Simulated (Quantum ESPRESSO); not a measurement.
**CsBr: 7 runs along one coordinate**

System: CsBr (Pm-3m, 2 atoms in the cell).
Method: Kohn-Sham DFT of a periodic cell, PBE, SSSP 1.3 efficiency PBE, no spin polarisation (Quantum ESPRESSO 7.5).

The 7 runs differ only in the geometry, by an even scaling of the cell at fixed fractional positions. The structure derives from a Materials Project entry.

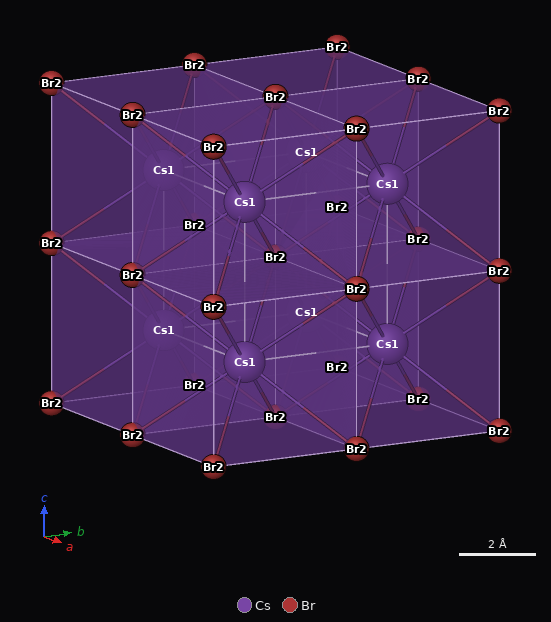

Figure 1. The structure of run 4 (polyhedral view of the cell of the calculation, seen at an oblique angle; polyhedra are completed across the faces of the cell; atoms are numbered from 1 in the order of the input).

### Input of run 4
```
&CONTROL
  calculation = 'scf'
  prefix = 'pwscf'
  outdir = './tmp'
  pseudo_dir = './pseudo'
  tprnfor = .true.
  tstress = .true.
  disk_io = 'nowf'
/
&SYSTEM
  ibrav = 0
  nat = 2
  ntyp = 2
  ecutwfc = 55
  ecutrho = 440
  nbnd = 14
  occupations = 'smearing'
  smearing = 'fd'
  degauss = 0.00367493
/
&ELECTRONS
  conv_thr = 4d-10
  electron_maxstep = 120
  mixing_beta = 0.5
/
ATOMIC_SPECIES
Cs   132.9055 Cs_pbe_v1.uspp.F.UPF
Br    79.9040 br_pbe_v1.4.uspp.F.UPF
CELL_PARAMETERS angstrom
   4.3256222200    0.0000000000    0.0000000000
   0.0000000000    4.3256222200    0.0000000000
   0.0000000000    0.0000000000    4.3256222200
ATOMIC_POSITIONS crystal
Cs     0.0000000000    0.0000000000    0.0000000000
Br     0.5000000000    0.5000000000    0.5000000000
K_POINTS automatic
6 6 6 0 0 0
```

Command:
```bash
OMP_NUM_THREADS=1 pw.x -in pw.in > pw.out
```

Lattice vectors (Å) and fractional positions of run 4:
```
   4.325622    0.000000    0.000000
   0.000000    4.325622    0.000000
   0.000000    0.000000    4.325622
Cs  0.000000  0.000000  0.000000
Br  0.500000  0.500000  0.500000
```

Run 3 differs from it as follows:
```diff
-   4.3256222200    0.0000000000    0.0000000000
-   0.0000000000    4.3256222200    0.0000000000
-   0.0000000000    0.0000000000    4.3256222200
+   4.2965903236    0.0000000000    0.0000000000
+   0.0000000000    4.2965903236    0.0000000000
+   0.0000000000    0.0000000000    4.2965903236
```

### Results, with one run withheld

| run | volume per atom (Å³) | free energy per atom, from the lowest run given (meV) | pressure (GPa) | gap on the mesh (eV) |
| --- | --- | --- | --- | --- |
| 1 | 38.040 | 19.19 | 1.65 | 4.66 |
| 2 | 38.850 | 11.91 | 1.24 | 4.58 |
| 3 | 39.659 | ? | ? | ? |
| 4 | 40.468 | 2.90 | 0.56 | 4.42 |
| 5 | 41.278 | 0.77 | 0.28 | 4.35 |
| 6 | 42.087 | 0.00 | 0.03 | 4.27 |
| 7 | 42.896 | 0.43 | −0.20 | 4.20 |

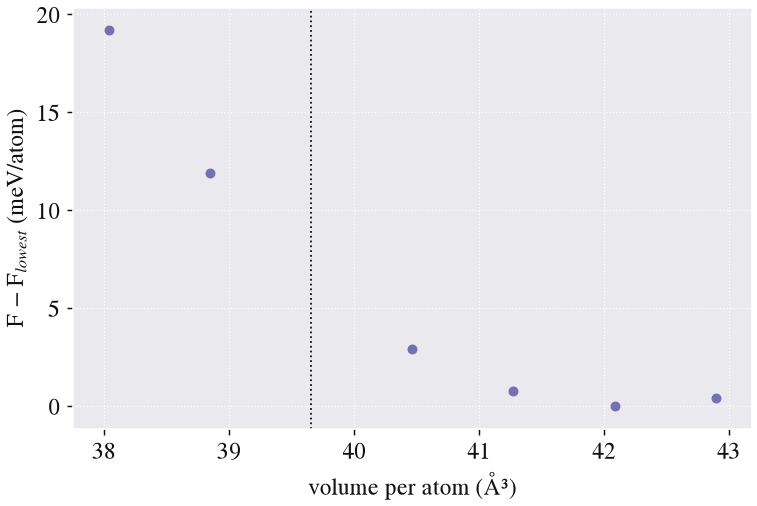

Figure 2. Free energy per atom of the runs given; the dotted line marks run 3.

Fit the runs given and predict run 3.

A cubic polynomial in V^(−2/3) (the Birch–Murnaghan form), fitted to the 6 runs given, misses them by under 0.01 meV per atom. With x = V^(−2/3) − 0.08473 Å⁻², it reads F = 2.6345 + 2409.5 x + 5.5553e+05 x² + 3.2006e+06 x³ (meV per atom). At run 3 it gives 6.55 meV per atom, and the run itself gives 6.55. The slope of the fit gives a pressure −dF/dV of 0.89 GPa there, and the run prints 0.88 GPa. The fit has its minimum at 42.186 Å³ per atom, where V d²F/dV² gives 12.3 GPa: the bulk modulus at this level, since symmetry fixes the shape and the positions. The gap on the mesh goes, without turning, from 4.66 eV in run 1 to 4.20 eV in run 7; run 3 has 4.50 eV. These are gaps of this functional on this mesh, which can miss the band edges; they aren't the measured gap.

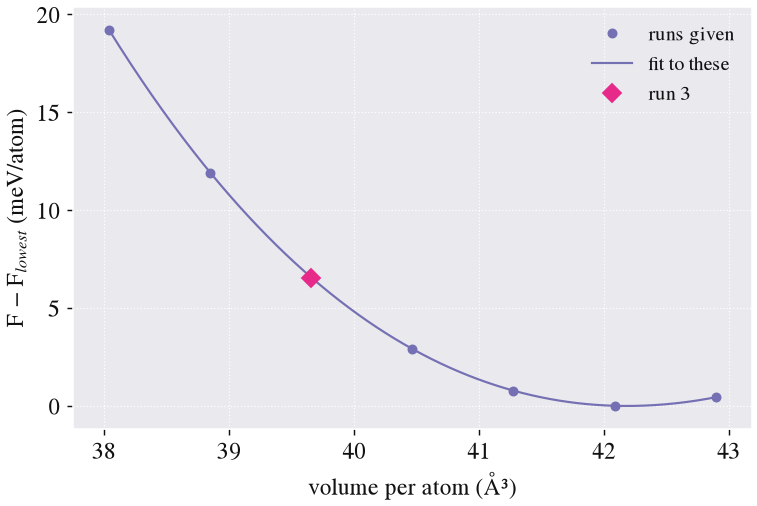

Figure 3. The fit and the withheld run.

### Some lines of the output (run 3)
```
[...]
     unit-cell volume          =     535.2645 (a.u.)^3
     number of k points=    20  Fermi-Dirac smearing, width (Ry)=  0.0037
     total energy              =    -110.15975064 Ry
     total energy              =    -110.17144302 Ry
     total energy              =    -110.17177087 Ry
     total energy              =    -110.17182460 Ry
     total energy              =    -110.17183089 Ry
     total energy              =    -110.17183159 Ry
     total energy              =    -110.17183166 Ry
     the Fermi energy is     6.6057 ev
!    total energy              =    -110.17183167 Ry
     The total energy is F=E-TS. E is the sum of the following terms:
     Computing stress (Cartesian axis) and pressure
          total   stress  (Ry/bohr**3)                   (kbar)     P=        8.83
```

Timing: 7 timed runs behind this (PBE single point; inputs of 2 atoms) took 20 to 24 s of wall time each (median 23 s), on one thread of Arm Neoverse V2. The hosts were shared with other jobs.
